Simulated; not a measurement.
Geometry relaxation, with input and output: Ti2O3 (part 2 of 2)

Continued. System: Ti2O3 (Pnma, 20 atoms in the cell). Method: DFT PBEsol, scalar-relativistic, plane waves, PAW; cutoff 420 eV, 6×12×6 k-mesh, Gaussian smearing of 0.01 eV. The structure derives from a Materials Project entry. The run did not end well. It belongs to a series of runs on one base structure; here: volume × 1.03, shape and atoms relaxed.

Geometry of the input (Å; fractional positions):
```
7.8534  0.0000  0.0000
0.0000  2.8443  0.0000
0.0000  0.0000  8.1566
Ti 0.0296  0.2500  0.6847
Ti 0.5296  0.2500  0.8153
Ti 0.9704  0.7500  0.3153
Ti 0.4704  0.7500  0.1847
Ti 0.1965  0.2500  0.0183
Ti 0.6965  0.2500  0.4817
Ti 0.8035  0.7500  0.9817
Ti 0.3035  0.7500  0.5183
O  0.9426  0.2500  0.1246
O  0.4426  0.2500  0.3754
O  0.0574  0.7500  0.8754
O  0.5574  0.7500  0.6246
O  0.1209  0.2500  0.4474
O  0.6209  0.2500  0.0526
O  0.8791  0.7500  0.5526
O  0.3791  0.7500  0.9474
O  0.7924  0.2500  0.8089
O  0.2924  0.2500  0.6911
O  0.2076  0.7500  0.1911
O  0.7076  0.7500  0.3089
```

## Output, continued
```
SCF iter   1: F=—  HF=-26550.975544 eV  |F-HF|=—  |Δ(HF+E_count)|=         —  Δρ=3.21e-4  dr2=1.93e-4  ethr=1.18e-7  ⟨swp⟩=3.5  Hψ=39204  notcnv=0
preconditioner: auto → Resta (q_TF=auto, 2.692 Å⁻¹)  ε∞=8.6  [insulator: Δε(μ)=0.149 eV  Ē_g=10.159 eV  σ=0.010 eV  W_gap=1.00  n_scr=54 (ndim 8)  ℏωp=28.1 eV  f_vac=0.000  D(μ)=0.00/eV (n_scr^D=0)  ε∞_Penn≈8.6]
SCF iter   2: F=—  HF=-26550.975511 eV  |F-HF|=—  |Δ(HF+E_count)|=   3.28e-5  Δρ=1.66e-4  dr2=5.84e-5  ethr=1.15e-7  ⟨swp⟩=2.6  Hψ=16336  notcnv=0
SCF iter   3: F=—  HF=-26550.975329 eV  |F-HF|=—  |Δ(HF+E_count)|=   1.82e-4  Δρ=3.85e-5  dr2=3.39e-6  ethr=3.47e-8  ⟨swp⟩=2.0  Hψ=16166  notcnv=0
SCF iter   4: F=—  HF=-26550.975335 eV  |F-HF|=—  |Δ(HF+E_count)|=   5.84e-6  Δρ=1.10e-5  dr2=1.65e-7  ethr=2.02e-9  ⟨swp⟩=2.0  Hψ=16525  notcnv=0
iter 5 did not close the SCF: its close was put off for the readings that it lacked (scf_convergence_deferred on its scf_iter line)
SCF iter   5: F=-26550.975335 eV  HF=-26550.975335 eV  |F-HF|=9.39e-10  |Δ(HF+E_count)|=   5.77e-9  Δρ=2.72e-6  dr2=7.93e-9  ethr=9.81e-11  ⟨swp⟩=2.7  Hψ=19197  notcnv=0
SCF iter   6: F=-26550.975335 eV  HF=-26550.975335 eV  |F-HF|=1.09e-10  |Δ(HF+E_count)|=   1.02e-9  Δρ=6.53e-7  dr2=5.57e-10  ethr=4.72e-12  ⟨swp⟩=9.4  Hψ=61343  notcnv=0
SCF 4 converged in 6 iterations: F = -26550.975335 eV  dr2 = 5.57e-10
relax step   4: F+E_penalty+E_count = -26550.97533511 eV  Δ(F+E_penalty+E_count) = -3.166e-4 eV  max|allowed force component| = 9.403e-3 eV/Å  Δτ_max = 0.0021 Å  P = -7.167 GPa  Ω = 182.199 Å³  fix = [volume]  reactions: volume -7.167 GPa  (6 SCF iters, dr2 threshold 5.70e-8 eV, accepted)
Initial wavefunctions: pseudopotential atomic-orbital guess (no wavefunctions were taken with the density)
iter 1 solved again at ethr=3.44e-8 eV; its pass at ethr=3.10e-3 eV (dr2=5.78e-5 eV) is discarded
SCF iter   1: F=—  HF=-26550.975562 eV  |F-HF|=—  |Δ(HF+E_count)|=         —  Δρ=5.48e-5  dr2=1.85e-7  ethr=3.44e-8  ⟨swp⟩=4.4  Hψ=76814  notcnv=0
SCF iter   2: F=—  HF=-26550.975408 eV  |F-HF|=—  |Δ(HF+E_count)|=   1.53e-4  Δρ=2.78e-5  dr2=4.84e-8  ethr=1.10e-10  ⟨swp⟩=2.7  Hψ=21708  notcnv=0
SCF iter   3: F=—  HF=-26550.975410 eV  |F-HF|=—  |Δ(HF+E_count)|=   2.21e-6  Δρ=5.46e-6  dr2=3.89e-9  ethr=2.88e-11  ⟨swp⟩=2.0  Hψ=15389  notcnv=0
iter 4 did not close the SCF: its close was put off for the readings that it lacked (scf_convergence_deferred on its scf_iter line)
SCF iter   4: F=-26550.975410 eV  HF=-26550.975410 eV  |F-HF|=1.82e-11  |Δ(HF+E_count)|=   8.23e-8  Δρ=5.39e-7  dr2=2.31e-10  ethr=2.32e-12  ⟨swp⟩=2.0  Hψ=16918  notcnv=0
iter 5 did not close the SCF: its close was put off for the readings that it lacked (scf_convergence_deferred on its scf_iter line)
SCF iter   5: F=-26550.975410 eV  HF=-26550.975410 eV  |F-HF|=0.00e0  |Δ(HF+E_count)|=  1.09e-10  Δρ=2.85e-7  dr2=7.17e-11  ethr=1.00e-12  ⟨swp⟩=1.0  Hψ=11648  notcnv=0
iter 6 did not close the SCF: its close was put off for the readings that it lacked (scf_convergence_deferred on its scf_iter line)
SCF iter   6: F=-26550.975410 eV  HF=-26550.975410 eV  |F-HF|=0.00e0  |Δ(HF+E_count)|=  2.91e-11  Δρ=5.98e-8  dr2=3.70e-12  ethr=1.00e-12  ⟨swp⟩=1.0  Hψ=11648  notcnv=0
iter 7 did not close the SCF: its close was put off for the readings that it lacked (scf_convergence_deferred on its scf_iter line)
SCF iter   7: F=-26550.975410 eV  HF=-26550.975410 eV  |F-HF|=3.64e-12  |Δ(HF+E_count)|=  1.09e-11  Δρ=6.96e-9  dr2=8.54e-14  ethr=1.00e-12  ⟨swp⟩=1.0  Hψ=11648  notcnv=0
```

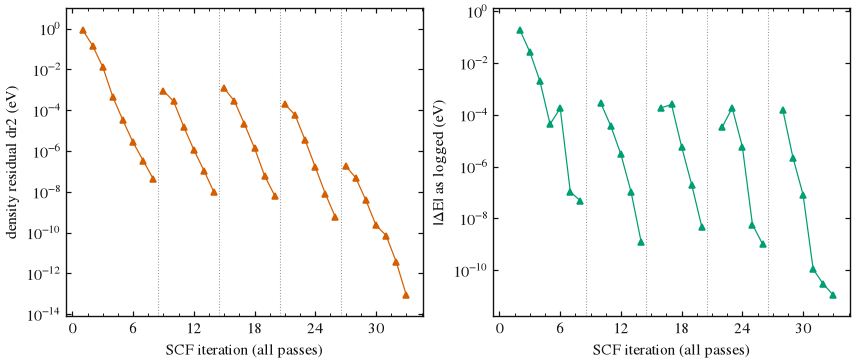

Fig. 1: Convergence of the self-consistent field: density residual dr2 and size of the energy change against the SCF iteration. Dotted lines part the SCF passes that the log prints in full.

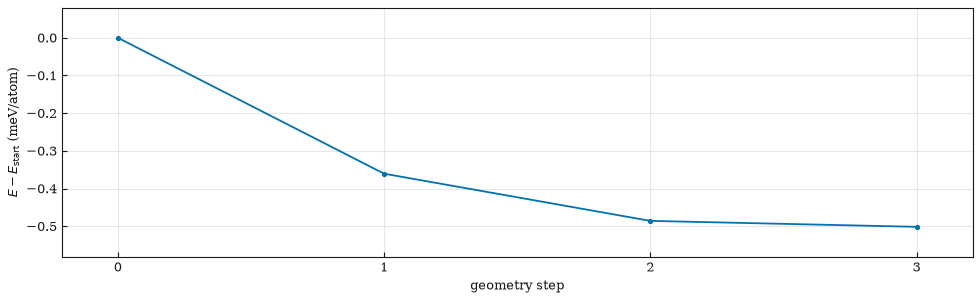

Fig. 2: Progress of the relaxation, step by step (the first geometry is step 0 here and step 1 in the log). The run was cut off at its time limit before it had confirmed the relaxation, so the last structure need not be the relaxed one. The energy falls by 0.5 meV per atom in 3 geometry steps. Largest force component: 0.26 eV/Å at the start, 0.0094 eV/Å at the end. The pressure goes from −7.76 to −7.17 GPa. The largest moves relative to the cell, 0.015 Å, are those of O17, O18, O19 and O20. Largest moves by element: O 0.015 Å, Ti 0.004 Å. Among the contacts that change: Ti5–O19 2.004 → 1.992 Å, Ti1–O17 2.121 → 2.128 Å, Ti1–O13 2.064 → 2.059 Å. The space group stays Pnma (No. 62). (Atoms are counted from 1 in the order of the input.)

## Trajectory as extended XYZ (Å, eV, eV/Å), 4 frames, from step=1 to step=4
```
20
Lattice="7.8534 0.0000 0.0000 0.0000 2.8443 0.0000 0.0000 0.0000 8.1566" Properties=species:S:1:pos:R:3:forces:R:3 step=1 energy=-26550.96530 pressure_GPa=-7.76
Ti    0.2327    0.7111    5.5845    0.0299   0.0000  -0.0230
Ti    4.1594    0.7111    6.6503    0.0299   0.0000   0.0230
Ti    7.6208    2.1332    2.5721   -0.0299   0.0000   0.0230
Ti    3.6940    2.1332    1.5062   -0.0299   0.0000  -0.0230
Ti    1.5433    0.7111    0.1495   -0.0049   0.0000   0.1423
Ti    5.4700    0.7111    3.9288   -0.0049   0.0000  -0.1423
Ti    6.3101    2.1332    8.0071    0.0049   0.0000  -0.1423
Ti    2.3834    2.1332    4.2278    0.0049   0.0000   0.1423
O     7.4026    0.7111    1.0167    0.0145   0.0000   0.0118
O     3.4759    0.7111    3.0616    0.0145   0.0000  -0.0118
O     0.4508    2.1332    7.1399   -0.0145   0.0000  -0.0118
O     4.3775    2.1332    5.0950   -0.0145   0.0000   0.0118
O     0.9498    0.7111    3.6497   -0.0032   0.0000   0.1295
O     4.8766    0.7111    0.4286   -0.0032   0.0000  -0.1295
O     6.9036    2.1332    4.5069    0.0032   0.0000  -0.1295
O     2.9769    2.1332    7.7279    0.0032   0.0000   0.1295
O     6.2233    0.7111    6.5982   -0.0328   0.0000   0.2584
O     2.2966    0.7111    5.6367   -0.0328   0.0000  -0.2584
O     1.6302    2.1332    1.5584    0.0328   0.0000  -0.2584
O     5.5569    2.1332    2.5199    0.0328   0.0000   0.2584
20
Lattice="7.8400 0.0000 0.0000 0.0000 2.8440 0.0000 0.0000 0.0000 8.1715" Properties=species:S:1:pos:R:3:forces:R:3 step=2 energy=-26550.97252 pressure_GPa=-7.35
Ti    0.2305    0.7110    5.5944    0.0427   0.0000  -0.0255
Ti    4.1505    0.7110    6.6628    0.0427   0.0000   0.0255
Ti    7.6096    2.1330    2.5771   -0.0427   0.0000   0.0255
Ti    3.6896    2.1330    1.5087   -0.0427   0.0000  -0.0255
Ti    1.5392    0.7110    0.1474    0.0065   0.0000   0.1220
Ti    5.4593    0.7110    3.9384    0.0065   0.0000  -0.1220
Ti    6.3008    2.1330    8.0241   -0.0065   0.0000  -0.1220
Ti    2.3808    2.1330    4.2331   -0.0065   0.0000   0.1220
O     7.3903    0.7110    1.0217   -0.0154   0.0000  -0.0109
O     3.4703    0.7110    3.0641   -0.0154   0.0000   0.0109
O     0.4498    2.1330    7.1499    0.0154   0.0000   0.0109
O     4.3698    2.1330    5.1074    0.0154   0.0000  -0.0109
O     0.9466    0.7110    3.6619    0.0185   0.0000  -0.0089
O     4.8666    0.7110    0.4239    0.0185   0.0000   0.0089
O     6.8934    2.1330    4.5096   -0.0185   0.0000   0.0089
O     2.9734    2.1330    7.7477   -0.0185   0.0000  -0.0089
O     6.2132    0.7110    6.6226   -0.0062   0.0000   0.0757
O     2.2932    0.7110    5.6346   -0.0062   0.0000  -0.0757
O     1.6268    2.1330    1.5489    0.0062   0.0000  -0.0757
O     5.5468    2.1330    2.5369    0.0062   0.0000   0.0757
20
Lattice="7.8472 0.0000 0.0000 0.0000 2.8412 0.0000 0.0000 0.0000 8.1720" Properties=species:S:1:pos:R:3:forces:R:3 step=3 energy=-26550.97502 pressure_GPa=-7.21
Ti    0.2329    0.7103    5.5943    0.0203   0.0000  -0.0157
Ti    4.1565    0.7103    6.6637    0.0203   0.0000   0.0157
Ti    7.6143    2.1309    2.5777   -0.0203   0.0000   0.0157
Ti    3.6907    2.1309    1.5083   -0.0203   0.0000  -0.0157
Ti    1.5402    0.7103    0.1522    0.0019   0.0000   0.0302
Ti    5.4638    0.7103    3.9338    0.0019   0.0000  -0.0302
Ti    6.3070    2.1309    8.0198   -0.0019   0.0000  -0.0302
Ti    2.3834    2.1309    4.2382   -0.0019   0.0000   0.0302
O     7.3949    0.7103    1.0204   -0.0013   0.0000   0.0065
O     3.4713    0.7103    3.0656   -0.0013   0.0000  -0.0065
O     0.4523    2.1309    7.1516    0.0013   0.0000  -0.0065
O     4.3759    2.1309    5.1064    0.0013   0.0000   0.0065
O     0.9484    0.7103    3.6632    0.0054   0.0000  -0.0173
O     4.8720    0.7103    0.4228    0.0054   0.0000   0.0173
O     6.8988    2.1309    4.5088   -0.0054   0.0000   0.0173
O     2.9752    2.1309    7.7492   -0.0054   0.0000  -0.0173
O     6.2201    0.7103    6.6242   -0.0017   0.0000   0.0183
O     2.2965    0.7103    5.6338   -0.0017   0.0000  -0.0183
O     1.6271    2.1309    1.5478    0.0017   0.0000  -0.0183
O     5.5507    2.1309    2.5382    0.0017   0.0000   0.0183
20
Lattice="7.8479 0.0000 0.0000 0.0000 2.8413 0.0000 0.0000 0.0000 8.1710" Properties=species:S:1:pos:R:3:forces:R:3 step=4 energy=-26550.97533 pressure_GPa=-7.17
Ti    0.2347    0.7103    5.5925    0.0055   0.0000  -0.0041
Ti    4.1587    0.7103    6.6641    0.0055   0.0000   0.0041
Ti    7.6132    2.1310    2.5786   -0.0055   0.0000   0.0041
Ti    3.6892    2.1310    1.5069   -0.0055   0.0000  -0.0041
Ti    1.5400    0.7103    0.1532   -0.0046   0.0000   0.0010
Ti    5.4639    0.7103    3.9323   -0.0046   0.0000  -0.0010
Ti    6.3079    2.1310    8.0178    0.0046   0.0000  -0.0010
Ti    2.3840    2.1310    4.2388    0.0046   0.0000   0.0010
O     7.3947    0.7103    1.0211    0.0034   0.0000   0.0022
O     3.4708    0.7103    3.0644    0.0034   0.0000  -0.0022
O     0.4531    2.1310    7.1499   -0.0034   0.0000  -0.0022
O     4.3771    2.1310    5.1066   -0.0034   0.0000   0.0022
O     0.9490    0.7103    3.6616   -0.0042   0.0000  -0.0094
O     4.8729    0.7103    0.4239   -0.0042   0.0000   0.0094
O     6.8989    2.1310    4.5094    0.0042   0.0000   0.0094
O     2.9749    2.1310    7.7472    0.0042   0.0000  -0.0094
O     6.2216    0.7103    6.6245   -0.0054   0.0000   0.0030
O     2.2977    0.7103    5.6320   -0.0054   0.0000  -0.0030
O     1.6262    2.1310    1.5465    0.0054   0.0000  -0.0030
O     5.5502    2.1310    2.5390    0.0054   0.0000   0.0030
```

## Outcome

| quantity | value |
| --- | --- |
| outcome | stopped at the time limit |
| space group (tolerance 0.01 Å) | Pnma (62) |
| final cell | a = 7.848 Å, b = 2.841 Å, c = 8.171 Å, α = 90.00°, β = 90.00°, γ = 90.00° |
| wall time | 6.1 min (CPU time 23 min) |
| peak memory | 1.8 GiB |

The run was cut off by its time limit, so the output is incomplete.

Hardware used: 4 threads of Intel Xeon at 2.5 GHz (Skylake/Cascade Lake). The host was shared, and the program was a development build.
